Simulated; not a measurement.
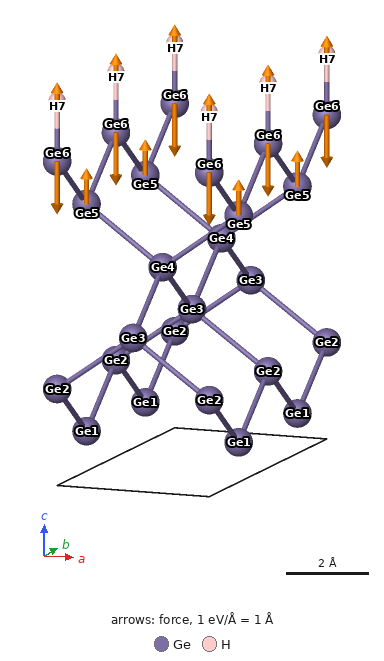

Starting geometry of a slab of composition Ge6H (cut from the Fd-3m phase) with the computed forces as orange arrows. A ball-and-stick model of the 1 × 2 repeat of the cell, outlined in the plane, without the vacuum, seen slightly off an axis.

Case: H put at a top Ge site. The slab is the (1 0 0) face of Ge with H on it. 3 atoms are held fixed.

All numbers below come from DFT PBEsol, scalar-relativistic, plane waves, PAW. Settings: plane-wave cutoff 420 eV; k-point mesh 7 × 7 × 1; occupations gaussian; smearing width 0.1 eV; no spin polarisation; dipole correction; atoms relaxed in a fixed cell; force threshold 0.03 eV/Å; at most 70 steps.

### Is this structure relaxed? If not, where do the atoms go?

It isn't relaxed: the largest force vector, on Ge6, is 1.33 eV/Å. The final displacements follow the starting forces only in part (cosine between the two patterns 0.54). The energy falls by 65.6 meV per cell of the calculation in 2 accepted moves (3 points after the start). Largest force component left free by the constraints: 1.3 eV/Å at the start, 0.018 eV/Å at the end. 1 step only repeated the SCF at the same geometry. Ge6 moves most: 0.11 Å along the normal (−c). By element the largest moves are Ge 0.11 Å, H 0.09 Å. The lattice vectors keep their values. Among the contacts that change: Ge5–Ge6 2.463 → 2.388 Å, Ge6–H7 1.520 → 1.547 Å, Ge4–Ge5 2.472 → 2.487 Å. Among the angles between lasting bonds that change: Ge6–Ge5–Ge6 109.1° → 114.3°, Ge5–Ge6–H7 125.4° → 122.8°.

Limits of the set-up: the periodic images lie only 4.0 Å apart, so the values are limited by the cell's size.

Time and hardware: the PBEsol relaxation behind this (7 atoms in its input) needed 51 s (wall time) on 2 threads of Intel Xeon Platinum 8375C (Ice Lake), with a peak memory of 0.77 GiB. Command: `dft run input.yaml --threads 2 --pin off --max-ram 5120MiB --backend cpu --events-out ev --progress --plain --runs-dir out`. The host was shared, so the time is rough. The program was a development build.
